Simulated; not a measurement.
TiIn$_{15}$P$_{16}$ (cell with a defect)

```cif
data_structure
_symmetry_space_group_name_H-M 'P 1'
_symmetry_Int_Tables_number 1
_cell_length_a 10.3227
_cell_length_b 10.3227
_cell_length_c 10.3227
_cell_angle_alpha 109.471
_cell_angle_beta 109.471
_cell_angle_gamma 109.471
_cell_volume 846.74
loop_
_atom_site_label
_atom_site_type_symbol
_atom_site_fract_x
_atom_site_fract_y
_atom_site_fract_z
_atom_site_occupancy
Ti1 Ti 0.99997 0.24994 0.74998 1
In1 In 0.75142 0.24982 0.99913 1
In2 In 0.49998 0.24994 0.24998 1
In3 In 0.24866 0.00151 0.74998 1
In4 In 0.24925 0.25006 0.50155 1
In5 In 0.99985 0.00135 0.99912 1
In6 In 0.75125 0.00121 0.25288 1
In7 In 0.49997 0.74994 0.74998 1
In8 In 0.50226 0.00066 0.50086 1
In9 In 0.24855 0.74763 0.99844 1
In10 In 0.99996 0.74993 0.24998 1
In11 In 0.75156 0.49862 0.74999 1
In12 In 0.75073 0.75226 0.50087 1
In13 In 0.49765 0.49848 0.99843 1
In14 In 0.24835 0.49830 0.24707 1
In15 In 0.00010 0.49917 0.50155 1
P1 P 0.00050 0.48837 0.75000 1
P2 P 0.74909 0.49956 0.99969 1
P3 P 0.50055 0.50082 0.25050 1
P4 P 0.23838 0.25044 0.74997 1
P5 P 0.24960 0.49956 0.49861 1
P6 P 0.99943 0.24939 0.98787 1
P7 P 0.75034 0.25000 0.24949 1
P8 P 0.49897 0.00032 0.75000 1
P9 P 0.49939 0.24984 0.50027 1
P10 P 0.24960 0.99906 0.99970 1
P11 P 0.00005 0.00031 0.24949 1
P12 P 0.75035 0.74892 0.74999 1
P13 P 0.76154 0.01150 0.51208 1
P14 P 0.50097 0.75092 0.00136 1
P15 P 0.25084 0.75050 0.25049 1
P16 P 0.99989 0.74934 0.50027 1
```

Spin-polarised.

All numbers below come from DFT PBE, scalar-relativistic, plane waves, PAW.

> What will maps of the valence pseudo-density, electron localisation function and spin density show?

Ti–P (2.46 Å): ρ is about 0.48 e/Å³ halfway; the ELF peaks at about 0.90 in the valence shell of P, 0.7 Å from its nucleus, and is about 0.65 at the midpoint.
In–P (2.59 Å): ρ at the midpoint is about 0.42 e/Å³; the ELF peaks at about 0.90 in the valence shell of P, 0.9 Å from its nucleus, and is about 0.55 at the midpoint.
The spin density sits on Ti: +0.7 μB in one cell of 32 atoms: a single local moment. The cell of the calculation (32 atoms) carries 1.0 μB of net spin moment.

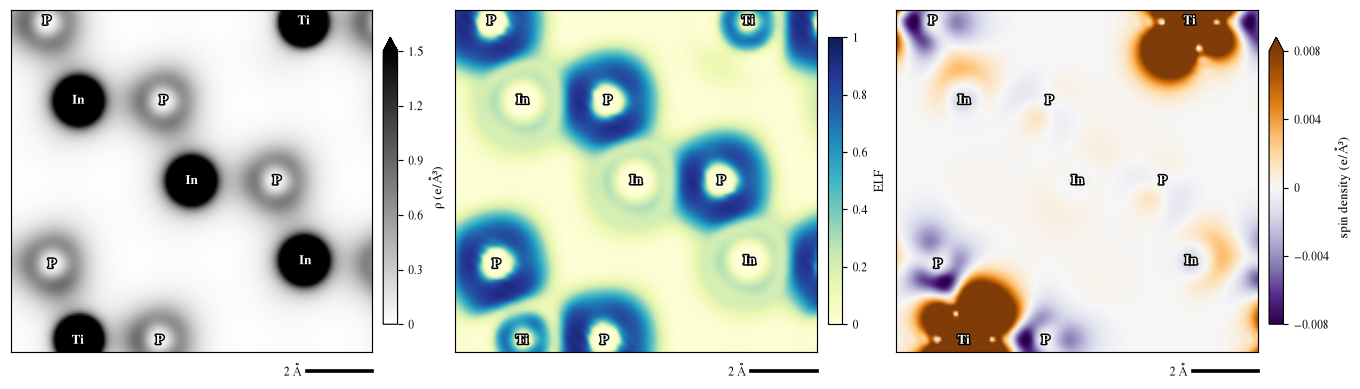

Computed valence pseudo-density, electron localisation function and spin density on the (100) plane of the calculation cell, in this order. 

In a PAW calculation such maps are meaningful between the atoms, not at the nuclei.

Timing: the PBE relaxation behind this (32 atoms in its input) needed 12 min of wall time on 4 threads of Arm Neoverse V1, with a peak memory of 3.3 GiB. The command was `dft run input.yaml --threads 4 --pin off --max-ram 10240MiB --backend cpu --events-out ev --progress --plain --runs-dir out`. The host was shared with other jobs. The program was a development build.
